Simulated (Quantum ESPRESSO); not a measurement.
## Energy of GeSe along an even scaling of the cell

System: GeSe (8 atoms in the cell).
Method: Kohn-Sham DFT of a periodic cell, PBE, SSSP 1.3 efficiency PBE, no spin polarisation (Quantum ESPRESSO 7.5).

The 7 runs differ only in the geometry, by an even scaling of the cell at fixed fractional positions. The structure derives from an entry of the Crystallography Open Database.

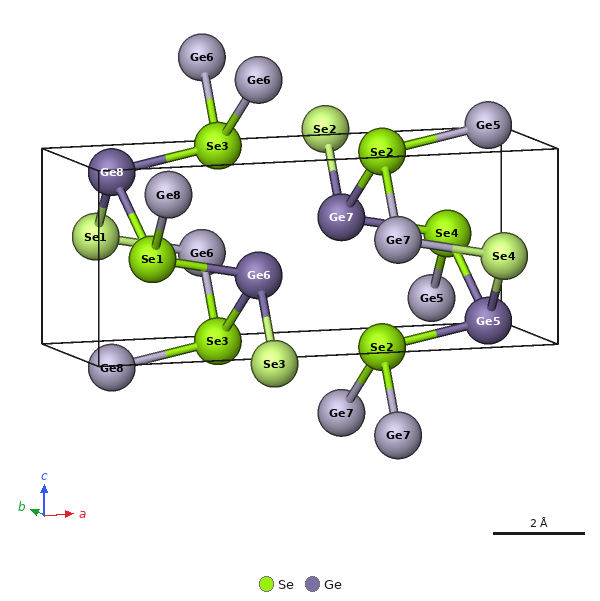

Figure 1. The structure of run 4 (ball-and-stick view of the cell of the calculation, seen slightly off an axis; neighbours outside the cell are drawn fainter; atoms are numbered from 1 in the order of the input).

**Input of run 4**
```
&CONTROL
  calculation = 'scf'
  prefix = 'pwscf'
  outdir = './tmp'
  pseudo_dir = './pseudo'
  tprnfor = .true.
  tstress = .true.
  disk_io = 'low'
/
&SYSTEM
  ibrav = 0
  nat = 8
  ntyp = 2
  ecutwfc = 55
  ecutrho = 440
  nbnd = 52
  occupations = 'smearing'
  smearing = 'fd'
  degauss = 0.00367493
/
&ELECTRONS
  conv_thr = 1.6d-09
  electron_maxstep = 120
  mixing_beta = 0.5
/
ATOMIC_SPECIES
Se    78.9710 Se_pbe_v1.uspp.F.UPF
Ge    72.6300 ge_pbe_v1.4.uspp.F.UPF
CELL_PARAMETERS angstrom
  10.7900000000    0.0000000000    0.0000000000
   0.0000000000    3.8200000000    0.0000000000
   0.0000000000    0.0000000000    4.3800000000
ATOMIC_POSITIONS crystal
Se     0.1480000000    0.2500000000    0.5030000000
Se     0.6480000000    0.2500000000    0.9970000000
Se     0.3520000000    0.7500000000    0.0030000000
Se     0.8520000000    0.7500000000    0.4970000000
Ge     0.8790000000    0.2500000000    0.1060000000
Ge     0.3790000000    0.2500000000    0.3940000000
Ge     0.6210000000    0.7500000000    0.6060000000
Ge     0.1210000000    0.7500000000    0.8940000000
K_POINTS automatic
3 7 6 0 0 0
```

**File pp_density.in of run 4**
```
&INPUTPP
  prefix = 'pwscf'
  outdir = './tmp'
  filplot = 'density.dat'
  plot_num = 0
/
&PLOT
  nfile = 1
  filepp(1) = 'density.dat'
  iflag = 3
  output_format = 6
  fileout = 'density.cube'
/
```

**File pp_potential.in of run 4**
```
&INPUTPP
  prefix = 'pwscf'
  outdir = './tmp'
  filplot = 'potential.dat'
  plot_num = 11
/
&PLOT
  nfile = 1
  filepp(1) = 'potential.dat'
  iflag = 3
  output_format = 6
  fileout = 'potential.cube'
/
```

Command:
```bash
OMP_NUM_THREADS=1 mpirun -n 2 pw.x -nk 2 -in pw.in > pw.out
OMP_NUM_THREADS=1 mpirun -n 1 pp.x -in pp_density.in > pp_density.out
OMP_NUM_THREADS=1 mpirun -n 1 pp.x -in pp_potential.in > pp_potential.out
```

Run 3 has the same physical settings and fractional positions; its lattice vectors (Å) are:
```
  10.717582    0.000000    0.000000
   0.000000    3.794362    0.000000
   0.000000    0.000000    4.350603
```

**Results, with one run withheld**

```csv
run,volume per atom (Å³),"free energy per atom, from the lowest run given (meV)",pressure (GPa),gap on the mesh (eV)
1,21.213,57.40,7.86,0.49
2,21.664,37.70,6.14,0.54
3,22.115,?,?,?
4,22.567,11.66,3.18,0.63
5,23.018,4.48,1.91,0.68
6,23.469,0.70,0.77,0.72
7,23.921,0.00,−0.27,0.75
```

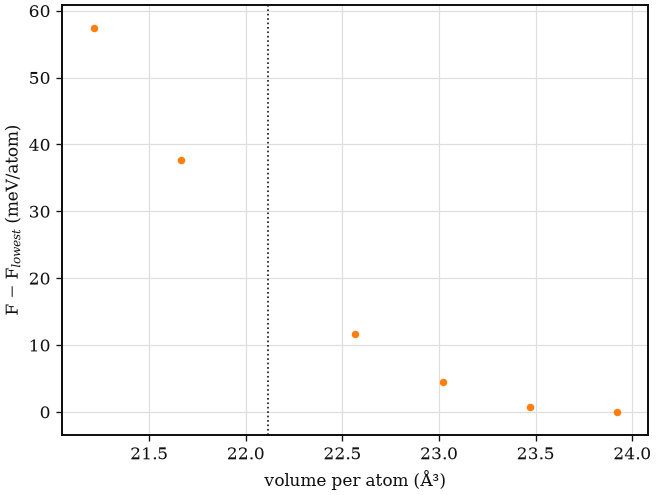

Figure 2. Free energy per atom of the runs given; the dotted line marks run 3.

Fit the runs given and predict run 3.

A cubic polynomial in V^(−2/3) (the Birch–Murnaghan form), fitted to the 6 runs given, misses them by at most 0.01 meV per atom. With x = V^(−2/3) − 0.12507 Å⁻², it reads F = 10.845 + 5197.2 x + 6.1975e+05 x² + 6.38e+05 x³ (meV per atom). At run 3 it gives 22.61 meV per atom, and the run itself gives 22.60. The slope of the fit gives a pressure −dF/dV of 4.60 GPa there, and the run prints 4.58 GPa. The fit has its minimum at 23.803 Å³ per atom, where V d²F/dV² gives 53.4 GPa. Cell shape and fractional positions are held, so this is the stiffness under even scaling; the relaxed bulk modulus wasn't computed and can be far lower in a crystal of layers, chains or molecules like this one. The gap on the mesh goes, without turning, from 0.49 eV in run 1 to 0.75 eV in run 7; run 3 has 0.59 eV. These are gaps of this functional on this mesh, which can miss the band edges; they aren't the measured gap.

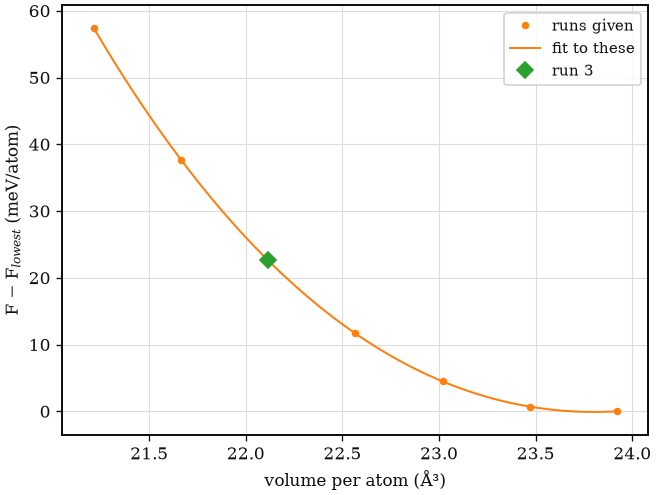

Figure 3. The fit and the withheld run.

**Some lines of the output (run 3)**
```
[...]
     number of k points=    32  Fermi-Dirac smearing, width (Ry)=  0.0037
     total energy              =   -1029.11098776 Ry
     total energy              =   -1029.12780476 Ry
     total energy              =   -1029.13055338 Ry
     total energy              =   -1029.13083042 Ry
     total energy              =   -1029.13094338 Ry
     total energy              =   -1029.13094715 Ry
     total energy              =   -1029.13094786 Ry
     total energy              =   -1029.13094787 Ry
     the Fermi energy is     8.1726 ev
!    total energy              =   -1029.13094788 Ry
     The total energy is F=E-TS. E is the sum of the following terms:
     Computing stress (Cartesian axis) and pressure
          total   stress  (Ry/bohr**3)                   (kbar)     P=       45.84
```

Run times: 7 timed runs behind this (PBE single point; inputs of 8 atoms) took 2.1 to 2.4 min of wall time each (median 2.2 min), on 2 MPI ranks of Intel Xeon Platinum 8488C (Sapphire Rapids). The hosts were shared with other jobs.
